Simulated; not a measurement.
**Run report: ZrO₂, phonon calculation**

- system: ZrO₂ (P4₂/nmc, 6 atoms in the cell)
- method: DFT, LDA, all-electron LAPW, scalar-relativistic; harmonic phonons by finite displacements, no spin polarisation

The structure derives from an entry of the Crystallography Open Database. It belongs to a series of runs on one base structure; here: volume scaled by 0.985. Figures and captions count atoms from 1; the log counts them from 0 in places.

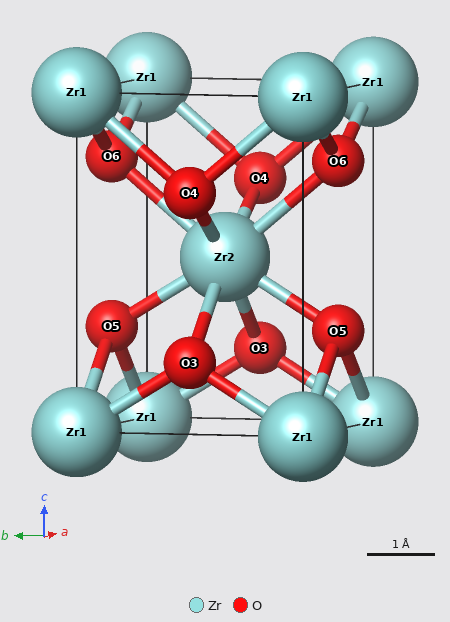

**Figure 1.** The input geometry (ball-and-stick view of the cell of the calculation, seen at an oblique angle; atoms are numbered from 1 in the order of the input). An atom can appear more than once, as a periodic image.

**Results in brief**

| quantity | value |
| --- | --- |
| outcome | converged |
| space group (tolerance 0.01 Å) | P4₂/nmc (137) |
| electrons in bands (core shells apart) | 92 |
| free energy | −203797.9768 eV |
| Fermi energy | 13.166 eV |
| gap on the k-point mesh | 3.96 eV |
| largest force (length of the vector) | 0.001 eV/Å |
| hardware | 2 threads of Arm Neoverse V2, 24 GiB of memory available, shared host |
| wall time | 5.3 min (CPU time 11 min) |
| peak memory | 0.91 GiB |

**The input**
```yaml
crystal:
  lattice:
    - [3.53960829998, 0.0, 0.0]
    - [0.0, 3.53960829998, 0.0]
    - [0.0, 0.0, 5.08537205447]
  atoms:
    - { symbol: Zr, position: [0.0, 0.0, 0.0] }
    - { symbol: Zr, position: [0.5, 0.5, 0.5] }
    - { symbol: O, position: [0.0, 0.5, 0.210381309509] }
    - { symbol: O, position: [0.0, 0.5, 0.710381309509] }
    - { symbol: O, position: [0.5, 0.0, 0.289618690491] }
    - { symbol: O, position: [0.5, 0.0, 0.789618690491] }
kpoints:
  mp_grid: { grid: [6, 6, 4] }
scf:
  occupations: { method: fixed }
hamiltonian:
  xc: lda
  pseudopotentials: { kind: all_electron, lapw: { basis_error: 0.001 } }
phonons:
  supercell: [1, 1, 1]
```

Run as:
```bash
dft run input.yaml --threads 2 --pin off --max-ram 6144MiB --backend cpu --events-out ev --progress --plain --runs-dir out
```

**Log**
```
LAPW: plane waves up to 9.971 Å⁻¹, error target 1.0e-3 eV per atom; small_component_spin mean_spin; O in spheres of 0.942 Å, 8 of its electrons in bands, Dirac shells []; Zr in spheres of 1.064 Å, 30 of its electrons in bands, Dirac shells [] (how accurate: hamiltonian.pseudopotentials.lapw.basis_error, Limitations)
Engine: dft, aarch64-unknown-linux-gnu
Pseudopotentials: kind: all_electron
Pseudopotential: Zr, LAPW, valence charge 30, lapw/all_electron/scalar/gaussian/Zr, Koelling and Harmon's equation, gaussian nucleus
Pseudopotential: O, LAPW, valence charge 8, lapw/all_electron/scalar/gaussian/O, Koelling and Harmon's equation, gaussian nucleus
Functional definition: SPW92
  exchange = slater_x
  correlation = pw_c
davidson cushion auto → on  (no smearing: the cushion is to keep the highest requested band from converging to the state above it; pin scf.eigensolver.cushion to override)
Crystal: 6 atoms, lattice volume = 63.714 Å³
Basis set: ecut = 378.80353847650247 eV, 1057 PW (Γ), exchange–correlation at level 2
Bands: 56, of which v1, the nominal top of the filled ones, is band 46 counted from 1 (45 counted from 0)
Symmetry: 16 space group operations
k-points: 30 of 144
Non-local potential: Zr, projectors of the file, none
Non-local potential: O, projectors of the file, none
Initial density: superposition of atomic densities (chi_scale 0.1, normalization cell, long waves kept (reshape's long-wave potential 0.00 eV rms))
Initial wavefunctions: plane waves of lowest kinetic energy (no species holds an atomic orbital)
Functional: x = slater, c = lda
iter 1 solved again at ethr=1.64e-2 eV; its pass at ethr=1.00e-1 eV (dr2=1.51e1 eV) is discarded
SCF iter   1: F=—  HF=-203806.232133 eV  |F-HF|=—  |Δ(HF+E_count)|=         —  Δρ=1.45e-1  dr2=1.51e1  ethr=1.64e-2  ⟨swp⟩=2.0  Hψ=11042  notcnv=0
preconditioner: auto → Resta (q_TF=auto, 2.901 Å⁻¹)  ε∞=3.5  [insulator: Δε(μ)=7.447 eV  Ē_g=19.696 eV  n_scr=28 (ndim 8)  ℏωp=30.9 eV  f_vac=0.002  ε∞_Penn≈3.5]
iter 2 solved again at ethr=2.36e-4 eV; its pass at ethr=1.64e-2 eV (dr2=2.17e-1 eV) is discarded
SCF iter   2: F=—  HF=-203798.912539 eV  |F-HF|=—  |Δ(HF+E_count)|=    7.32e0  Δρ=2.71e-2  dr2=2.17e-1  ethr=2.36e-4  ⟨swp⟩=2.5  Hψ=8572  notcnv=0
SCF iter   3: F=—  HF=-203798.187281 eV  |F-HF|=—  |Δ(HF+E_count)|=   7.25e-1  Δρ=3.27e-2  dr2=8.42e-1  ethr=2.36e-4  ⟨swp⟩=3.0  Hψ=5762  notcnv=0
SCF iter   4: F=—  HF=-203798.022970 eV  |F-HF|=—  |Δ(HF+E_count)|=         —  Δρ=9.88e-3  dr2=6.78e-2  ethr=2.36e-4  ⟨swp⟩=3.0  Hψ=5691  notcnv=0  defer=1
the basis was enlarged: its passes take 440.8 KiB over the memory plan, 2 of 2 planned eigensolver slots
SCF iter   5: F=—  HF=-203797.984572 eV  |F-HF|=—  |Δ(HF+E_count)|=   3.84e-2  Δρ=3.81e-3  dr2=9.02e-3  ethr=7.37e-5  ⟨swp⟩=3.0  Hψ=5318  notcnv=0
SCF iter   6: F=—  HF=-203797.976804 eV  |F-HF|=—  |Δ(HF+E_count)|=   7.77e-3  Δρ=5.56e-4  dr2=3.03e-4  ethr=9.80e-6  ⟨swp⟩=3.0  Hψ=5236  notcnv=0
SCF iter   7: F=—  HF=-203797.976795 eV  |F-HF|=—  |Δ(HF+E_count)|=   8.49e-6  Δρ=2.53e-4  dr2=5.71e-5  ethr=3.30e-7  ⟨swp⟩=2.5  Hψ=5122  notcnv=0
SCF iter   8: F=—  HF=-203797.976782 eV  |F-HF|=—  |Δ(HF+E_count)|=   1.31e-5  Δρ=8.26e-5  dr2=5.80e-6  ethr=6.21e-8  ⟨swp⟩=3.0  Hψ=5246  notcnv=0
SCF iter   9: F=—  HF=-203797.976781 eV  |F-HF|=—  |Δ(HF+E_count)|=   1.31e-6  Δρ=1.24e-5  dr2=1.30e-7  ethr=6.31e-9  ⟨swp⟩=3.0  Hψ=5379  notcnv=0
SCF iter  10: F=-203797.976781 eV  HF=-203797.976781 eV  |F-HF|=6.69e-10  |Δ(HF+E_count)|=   4.79e-8  Δρ=7.40e-7  dr2=3.41e-10  ethr=1.42e-10  ⟨swp⟩=3.0  Hψ=5400  notcnv=0
SCF 1 converged in 10 iterations: F = -203797.976781 eV  dr2 = 3.41e-10
Symmetry: 2 space group operations
k-points: 56 of 144 (time reversal used)
Initial density: handed on by an earlier stage of this run
Initial wavefunctions: plane waves of lowest kinetic energy (no species holds an atomic orbital; no wavefunctions were taken with the density)
iter 1 solved again at ethr=1.90e-7 eV; its pass at ethr=1.00e-1 eV (dr2=1.74e-4 eV) is discarded
SCF iter   1: F=—  HF=-203797.976097 eV  |F-HF|=—  |Δ(HF+E_count)|=         —  Δρ=4.37e-4  dr2=1.36e-4  ethr=1.90e-7  ⟨swp⟩=4.2  Hψ=25815  notcnv=0
preconditioner: auto → Resta (q_TF=auto, 2.901 Å⁻¹)  ε∞=3.9  [insulator: Δε(μ)=3.961 eV  Ē_g=18.056 eV  n_scr=28 (ndim 8)  ℏωp=30.9 eV  f_vac=0.085  ε∞_Penn≈3.9]
SCF iter   2: F=—  HF=-203797.976051 eV  |F-HF|=—  |Δ(HF+E_count)|=   4.58e-5  Δρ=2.40e-4  dr2=5.44e-5  ethr=1.48e-7  ⟨swp⟩=2.2  Hψ=9530  notcnv=0
SCF iter   3: F=—  HF=-203797.976039 eV  |F-HF|=—  |Δ(HF+E_count)|=   1.18e-5  Δρ=1.15e-4  dr2=6.56e-6  ethr=5.91e-8  ⟨swp⟩=3.0  Hψ=10107  notcnv=0
SCF iter   4: F=—  HF=-203797.976035 eV  |F-HF|=—  |Δ(HF+E_count)|=   4.64e-6  Δρ=3.71e-5  dr2=1.89e-6  ethr=7.13e-9  ⟨swp⟩=3.0  Hψ=9899  notcnv=0
iter 5 solved again at ethr=9.74e-11 eV; its pass at ethr=2.06e-9 eV (dr2=8.96e-8 eV) is discarded
SCF iter   5: F=—  HF=-203797.976034 eV  |F-HF|=—  |Δ(HF+E_count)|=   4.25e-7  Δρ=1.20e-5  dr2=8.96e-8  ethr=9.74e-11  ⟨swp⟩=2.0  Hψ=16988  notcnv=0
SCF iter   6: F=—  HF=-203797.976034 eV  |F-HF|=—  |Δ(HF+E_count)|=   4.60e-9  Δρ=3.43e-6  dr2=7.71e-9  ethr=9.73e-11  ⟨swp⟩=2.4  Hψ=9548  notcnv=0
SCF iter   7: F=—  HF=-203797.976034 eV  |F-HF|=—  |Δ(HF+E_count)|=   3.09e-9  Δρ=2.27e-6  dr2=3.77e-9  ethr=1.88e-11 (applied; sched 8.38e-12)  ⟨swp⟩=2.4  Hψ=9557  notcnv=0
SCF iter   8: F=-203797.976034 eV  HF=-203797.976034 eV  |F-HF|=1.46e-10  |Δ(HF+E_count)|=   1.86e-9  Δρ=4.50e-7  dr2=1.01e-10  ethr=1.84e-11 (applied; sched 4.10e-12)  ⟨swp⟩=2.0  Hψ=9520  notcnv=0
SCF 2 converged in 8 iterations: F = -203797.976034 eV  dr2 = 1.01e-10
iter 1 solved again at ethr=1.94e-7 eV; its pass at ethr=1.00e-1 eV (dr2=1.78e-4 eV) is discarded
SCF iter   1: F=—  HF=-203797.976087 eV  |F-HF|=—  |Δ(HF+E_count)|=         —  Δρ=4.41e-4  dr2=1.38e-4  ethr=1.94e-7  ⟨swp⟩=4.2  Hψ=25799  notcnv=0
SCF iter   2: F=—  HF=-203797.976040 eV  |F-HF|=—  |Δ(HF+E_count)|=   4.73e-5  Δρ=2.42e-4  dr2=5.55e-5  ethr=1.50e-7  ⟨swp⟩=2.2  Hψ=9530  notcnv=0
SCF iter   3: F=—  HF=-203797.976028 eV  |F-HF|=—  |Δ(HF+E_count)|=   1.20e-5  Δρ=1.18e-4  dr2=7.01e-6  ethr=6.03e-8  ⟨swp⟩=3.0  Hψ=10109  notcnv=0
SCF iter   4: F=—  HF=-203797.976023 eV  |F-HF|=—  |Δ(HF+E_count)|=   5.00e-6  Δρ=3.80e-5  dr2=1.91e-6  ethr=7.62e-9  ⟨swp⟩=3.0  Hψ=9873  notcnv=0
iter 5 solved again at ethr=9.53e-11 eV; its pass at ethr=2.08e-9 eV (dr2=8.77e-8 eV) is discarded
SCF iter   5: F=—  HF=-203797.976022 eV  |F-HF|=—  |Δ(HF+E_count)|=   4.28e-7  Δρ=1.20e-5  dr2=8.76e-8  ethr=9.53e-11  ⟨swp⟩=2.0  Hψ=16990  notcnv=0
SCF iter   6: F=—  HF=-203797.976022 eV  |F-HF|=—  |Δ(HF+E_count)|=   4.31e-9  Δρ=3.43e-6  dr2=7.74e-9  ethr=9.52e-11  ⟨swp⟩=2.3  Hψ=9540  notcnv=0
SCF iter   7: F=—  HF=-203797.976022 eV  |F-HF|=—  |Δ(HF+E_count)|=   3.20e-9  Δρ=2.35e-6  dr2=4.06e-9  ethr=1.89e-11 (applied; sched 8.42e-12)  ⟨swp⟩=2.6  Hψ=9580  notcnv=0
SCF iter   8: F=-203797.976022 eV  HF=-203797.976022 eV  |F-HF|=8.73e-11  |Δ(HF+E_count)|=   2.21e-9  Δρ=4.58e-7  dr2=1.05e-10  ethr=1.84e-11 (applied; sched 4.41e-12)  ⟨swp⟩=2.0  Hψ=9520  notcnv=0
SCF 3 converged in 8 iterations: F = -203797.976022 eV  dr2 = 1.05e-10
Symmetry: 1 space group operations
k-points: 76 of 144 (time reversal used)
iter 1 solved again at ethr=2.85e-7 eV; its pass at ethr=1.00e-1 eV (dr2=2.62e-4 eV) is discarded
SCF iter   1: F=—  HF=-203797.976214 eV  |F-HF|=—  |Δ(HF+E_count)|=         —  Δρ=5.17e-4  dr2=2.08e-4  ethr=2.85e-7  ⟨swp⟩=4.1  Hψ=34519  notcnv=0
preconditioner: auto → Resta (q_TF=auto, 2.901 Å⁻¹)  ε∞=3.9  [insulator: Δε(μ)=3.955 eV  Ē_g=18.054 eV  n_scr=28 (ndim 8)  ℏωp=30.9 eV  f_vac=0.085  ε∞_Penn≈3.9]
SCF iter   2: F=—  HF=-203797.976144 eV  |F-HF|=—  |Δ(HF+E_count)|=   6.98e-5  Δρ=2.89e-4  dr2=5.98e-5  ethr=2.26e-7  ⟨swp⟩=2.1  Hψ=12929  notcnv=0
SCF iter   3: F=—  HF=-203797.976128 eV  |F-HF|=—  |Δ(HF+E_count)|=   1.61e-5  Δρ=1.11e-4  dr2=9.32e-6  ethr=6.51e-8  ⟨swp⟩=3.0  Hψ=13812  notcnv=0
SCF iter   4: F=—  HF=-203797.976124 eV  |F-HF|=—  |Δ(HF+E_count)|=   4.55e-6  Δρ=4.46e-5  dr2=1.30e-6  ethr=1.01e-8  ⟨swp⟩=3.0  Hψ=13352  notcnv=0
iter 5 solved again at ethr=1.02e-10 eV; its pass at ethr=1.41e-9 eV (dr2=9.36e-8 eV) is discarded
SCF iter   5: F=—  HF=-203797.976123 eV  |F-HF|=—  |Δ(HF+E_count)|=   3.98e-7  Δρ=1.11e-5  dr2=9.31e-8  ethr=1.02e-10  ⟨swp⟩=2.0  Hψ=22345  notcnv=0
SCF iter   6: F=—  HF=-203797.976123 eV  |F-HF|=—  |Δ(HF+E_count)|=   1.87e-8  Δρ=4.88e-6  dr2=1.58e-8  ethr=1.01e-10  ⟨swp⟩=3.0  Hψ=13310  notcnv=0
SCF iter   7: F=—  HF=-203797.976123 eV  |F-HF|=—  |Δ(HF+E_count)|=   3.96e-9  Δρ=2.25e-6  dr2=2.87e-9  ethr=1.88e-11 (applied; sched 1.72e-11)  ⟨swp⟩=2.6  Hψ=12980  notcnv=0
SCF iter   8: F=-203797.976123 eV  HF=-203797.976123 eV  |F-HF|=1.16e-10  |Δ(HF+E_count)|=  6.11e-10  Δρ=6.66e-7  dr2=2.96e-10  ethr=1.84e-11 (applied; sched 3.12e-12)  ⟨swp⟩=2.0  Hψ=12920  notcnv=0
SCF 4 converged in 8 iterations: F = -203797.976123 eV  dr2 = 2.96e-10
iter 1 solved again at ethr=2.51e-7 eV; its pass at ethr=1.00e-1 eV (dr2=2.31e-4 eV) is discarded
SCF iter   1: F=—  HF=-203797.976223 eV  |F-HF|=—  |Δ(HF+E_count)|=         —  Δρ=5.17e-4  dr2=2.07e-4  ethr=2.51e-7  ⟨swp⟩=4.1  Hψ=34733  notcnv=0
preconditioner: auto → Resta (q_TF=auto, 2.901 Å⁻¹)  ε∞=3.9  [insulator: Δε(μ)=3.964 eV  Ē_g=18.057 eV  n_scr=28 (ndim 8)  ℏωp=30.9 eV  f_vac=0.085  ε∞_Penn≈3.9]
SCF iter   2: F=—  HF=-203797.976152 eV  |F-HF|=—  |Δ(HF+E_count)|=   7.02e-5  Δρ=2.89e-4  dr2=5.99e-5  ethr=2.25e-7  ⟨swp⟩=2.1  Hψ=12931  notcnv=0
SCF iter   3: F=—  HF=-203797.976136 eV  |F-HF|=—  |Δ(HF+E_count)|=   1.61e-5  Δρ=1.11e-4  dr2=9.09e-6  ethr=6.51e-8  ⟨swp⟩=3.0  Hψ=13833  notcnv=0
SCF iter   4: F=—  HF=-203797.976132 eV  |F-HF|=—  |Δ(HF+E_count)|=   4.49e-6  Δρ=4.46e-5  dr2=1.32e-6  ethr=9.88e-9  ⟨swp⟩=3.0  Hψ=13363  notcnv=0
iter 5 solved again at ethr=1.03e-10 eV; its pass at ethr=1.44e-9 eV (dr2=9.45e-8 eV) is discarded
SCF iter   5: F=—  HF=-203797.976131 eV  |F-HF|=—  |Δ(HF+E_count)|=   4.07e-7  Δρ=1.11e-5  dr2=9.40e-8  ethr=1.03e-10  ⟨swp⟩=2.0  Hψ=22345  notcnv=0
SCF iter   6: F=—  HF=-203797.976131 eV  |F-HF|=—  |Δ(HF+E_count)|=   1.68e-8  Δρ=4.86e-6  dr2=1.54e-8  ethr=1.02e-10  ⟨swp⟩=3.0  Hψ=13345  notcnv=0
SCF iter   7: F=—  HF=-203797.976131 eV  |F-HF|=—  |Δ(HF+E_count)|=   3.46e-9  Δρ=2.22e-6  dr2=2.80e-9  ethr=1.86e-11 (applied; sched 1.67e-11)  ⟨swp⟩=2.4  Hψ=12957  notcnv=0
SCF iter   8: F=-203797.976131 eV  HF=-203797.976131 eV  |F-HF|=2.91e-11  |Δ(HF+E_count)|=  2.91e-10  Δρ=6.49e-7  dr2=2.81e-10  ethr=1.84e-11 (applied; sched 3.04e-12)  ⟨swp⟩=2.0  Hψ=12920  notcnv=0
SCF 5 converged in 8 iterations: F = -203797.976131 eV  dr2 = 2.81e-10
SCF converged after 10 iterations
Free energy (F): -203797.976781 eV
Harris-Foulkes:  -203797.976781 eV  (|F-HF|=6.69e-10)
Internal energy: -203797.976781 eV  (E = F + TS)
E sigma→0 (E₀):  -203797.976781 eV
Fermi energy:    13.165753 eV
--- Per-component energies (eV) ---
  E_band       = -12108.837123
  E_kinetic    = 210150.565930
  E_xc         = -6893.324067
  E_electrostatic = -407055.218643  (all electrons and nuclei)
  E_smearing   = -0.000000  (= −TS)
  E_closure    = 0.000000  (closes the sum)
  E_atoms      = -203737.427329  (free atoms, spherical and without spin; not in F)
  Σ components = -203797.976781   (vs F -203797.976781, Δ=0.00e0)
  Basis errors (estimates in eV, not in F): energy 4.1e-4 per atom: plane waves 3.8e-4 (2.3e-4 summed), levels above the bands 0.0e0, relativity 1.2e-8, radial functions 3.6e-5, core shells 3.7e-11; eigenvalues (radial functions only) 7.3e-7; not estimated: angular momenta, meshes, grids; target (lapw.basis_error) 1.0e-3; muffin-tin radii O 0.942 Å, Zr 1.064 Å
--- Forces (eV/Å), atoms counted from 1 ---
  atom   1  Zr     0.00000000     0.00000000    -0.00000000
  atom   2  Zr    -0.00000000     0.00000000     0.00000000
  atom   3  O     -0.00000000     0.00000000    -0.00102140
  atom   4  O     -0.00000000     0.00000000    -0.00102140
  atom   5  O      0.00000000     0.00000000     0.00102140
  atom   6  O      0.00000000     0.00000000     0.00102140
  max |Σ_I F_I| component: 4.34e-19 eV/Å
--- Band table (eV; the first three rows and the last of 30) ---
  k-point 0: bands = ["-486.4496", "-486.4496", "-486.4496", "-486.4496", "-382.7629", "-382.7629", "-296.3573", "-296.3573", "-296.3555", "-296.3555", "-296.3555", "-296.3555", "-154.1909", "-154.1909", "-154.1896", "-154.1896", "-154.1766", "-154.1766", "-154.1766", "-154.1766", "-154.1744", "-154.1744", "-33.9174", "-33.8423", "-12.7258", "-12.0500", "-12.0500", "-11.8624", "-11.8486", "-11.8486", "-4.4603", "-3.0766", "-2.1500", "-1.8793", "7.6473", "8.1153", "8.2274", "8.2274", "10.5112", "10.5112", "11.8717", "11.8717", "12.7258", "12.9898", "12.9940", "12.9940", "17.1279", "17.6179", "18.0360", "18.5605", "20.0320", "20.2449", "21.4713", "21.4713", "23.4472", "23.4472"]
  k-point 1: bands = ["-486.4496", "-486.4496", "-486.4496", "-486.4496", "-382.7629", "-382.7629", "-296.3573", "-296.3573", "-296.3555", "-296.3555", "-296.3555", "-296.3555", "-154.1909", "-154.1909", "-154.1896", "-154.1896", "-154.1766", "-154.1766", "-154.1766", "-154.1766", "-154.1744", "-154.1744", "-33.9064", "-33.8533", "-12.6168", "-12.0210", "-12.0210", "-12.0103", "-11.8785", "-11.8785", "-4.1377", "-2.9249", "-2.5266", "-2.0772", "8.2194", "8.4269", "8.4269", "8.7370", "9.8732", "9.8732", "11.6085", "12.1295", "12.3807", "12.3807", "13.0443", "13.0443", "17.3043", "17.8700", "18.2227", "18.3082", "20.7420", "21.0906", "21.5710", "21.5710", "22.9512", "22.9512"]
  k-point 2: bands = ["-486.4496", "-486.4496", "-486.4496", "-486.4496", "-382.7629", "-382.7629", "-296.3573", "-296.3573", "-296.3555", "-296.3555", "-296.3555", "-296.3555", "-154.1909", "-154.1909", "-154.1896", "-154.1896", "-154.1766", "-154.1766", "-154.1766", "-154.1766", "-154.1744", "-154.1744", "-33.8799", "-33.8799", "-12.3325", "-12.3325", "-11.9549", "-11.9549", "-11.9455", "-11.9455", "-3.3539", "-3.3539", "-2.5272", "-2.5272", "8.9589", "8.9589", "9.0598", "9.0598", "9.7184", "9.7184", "10.3090", "10.3090", "12.7398", "12.7398", "13.0895", "13.0895", "17.7695", "17.7695", "18.2782", "18.2782", "21.9191", "21.9191", "22.0928", "22.0928", "22.2347", "22.2347"]
  k-point 29: bands = ["-486.4496", "-486.4496", "-486.4496", "-486.4496", "-382.7629", "-382.7629", "-296.3573", "-296.3573", "-296.3555", "-296.3555", "-296.3555", "-296.3555", "-154.1909", "-154.1909", "-154.1896", "-154.1896", "-154.1766", "-154.1766", "-154.1766", "-154.1766", "-154.1743", "-154.1743", "-33.8364", "-33.8364", "-12.4697", "-12.4697", "-12.4697", "-12.4697", "-12.0568", "-12.0568", "-2.4474", "-2.4474", "-2.4474", "-2.4474", "8.5957", "8.5957", "8.8741", "8.8741", "11.1756", "11.1756", "11.1756", "11.1756", "11.8161", "11.8161", "13.1658", "13.1658", "18.4507", "18.4507", "18.6507", "18.6507", "20.1384", "20.1384", "20.1384", "20.1384", "21.6618", "21.6618"]
--- Phonons: 4 displaced members + reference (amplitude 0.01 Å, Σ member SCF iterations 32) ---
  symmetry images taken by strict's conditions (phonons.symmetry_images: auto; settled by no image being taken that strict refuses)
  ASR residual: 2.660e-3 → 0.000e0 eV/Å²; symmetrization residual: 1.207e-3 eV/Å²
  largest component of a force at the reference: 1.0e-3 eV/Å
  ASR residual per site (eV/Å²): 2.66e-3 2.66e-3 1.91e-3 1.91e-3 1.91e-3 1.91e-3
  Γ frequencies (cm⁻¹): 0.00 0.00 0.00 148.68 148.68 166.24 166.24 257.66 332.68 339.14 445.75 445.75 479.47 479.47 605.84 657.56 657.56 674.18
  density of states and harmonic sums: on the 17×17×12 q-mesh, interpolated from the force constants of a 1×1×1 supercell (no non-analytic term)
  largest difference from the sums on the solved wave vectors: F 3.13e-1 eV, S 5.71e-4 and C_V 2.58e-4 eV/K
  zero-point energy: 0.408960 eV/cell   skipped modes (ω ≤ 0): 3   left out of the sums: 4.81e-5 of the cell's modes: C_V's classical limit lies that fraction below 3 k_B per atom; for a crystal, a wire or a layer, F and S can be off by more, and a phonons.interpolated_qmesh denser along its periods is the remedy for the sampling
```

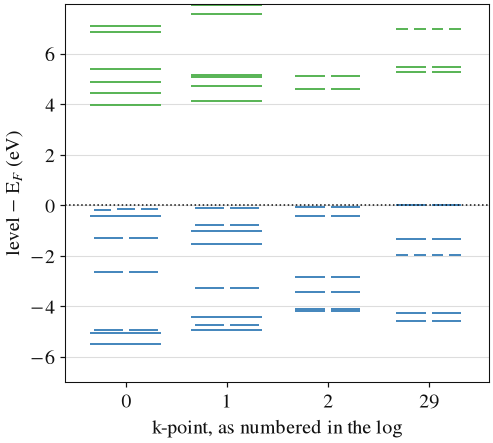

**Figure 2.** Kohn–Sham levels near the Fermi level (dotted) at the few k-points that the log prints; levels within 0.02 eV of each other stand side by side. Among these points the highest filled and lowest empty levels are 3.96 eV apart, which is the gap on the mesh.
